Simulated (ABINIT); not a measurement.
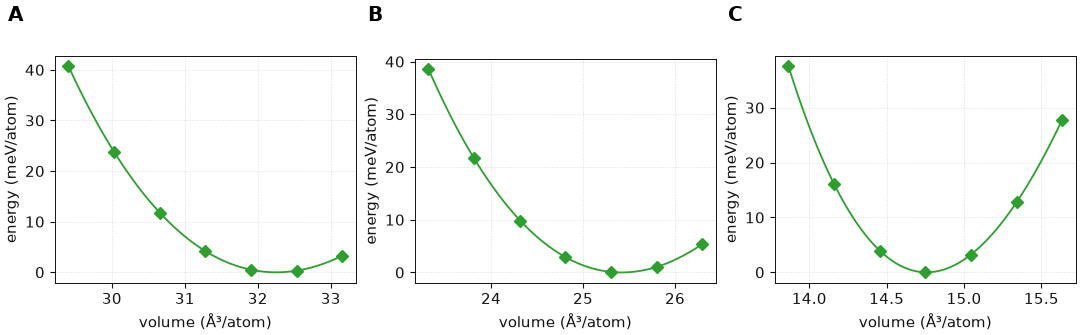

Each panel shows the energy against volume for one of these solids: CdS, F-43m (No. 216); Pd, Fm-3m (No. 225); SnTe, Fm-3m (No. 225).

Computed with ABINIT 10.8.3: plane-wave DFT, no spin polarisation; energies at scaled volumes of the given cell, shape and fractions fixed, counted from the fit's minimum, third-order Birch-Murnaghan fit. Level: r2SCAN.

Q: Match the panels to the solids.

A: A is SnTe (energy from 0.31 meV/atom to 40.73 meV/atom, V0 32.25 Å³/atom, B0 43.4 GPa); B is CdS (energy from 0.13 meV/atom to 38.58 meV/atom, V0 25.42 Å³/atom, B0 60.7 GPa); C is Pd (energy from 0.00 meV/atom to 37.59 meV/atom, V0 14.76 Å³/atom, B0 194 GPa).

For CdS, limits of the calculation: pressures at fixed basis lie under the slope of the energies.

For Pd, limits of the calculation: meta gga on model core; meta gga on norm conserving file of another functional; pressures at fixed basis lie under the slope of the energies.

For SnTe, limits of the calculation: pressures at fixed basis lie under the slope of the energies.

Timing: 3 timed runs behind this (r2SCAN equation of state) took 8 to 11 min of wall time each, on 1 to 4 threads or MPI ranks of Arm Neoverse V1. Launch command of the longest: `abinit run.abi > log 2>&1`. The hosts were shared with other jobs.
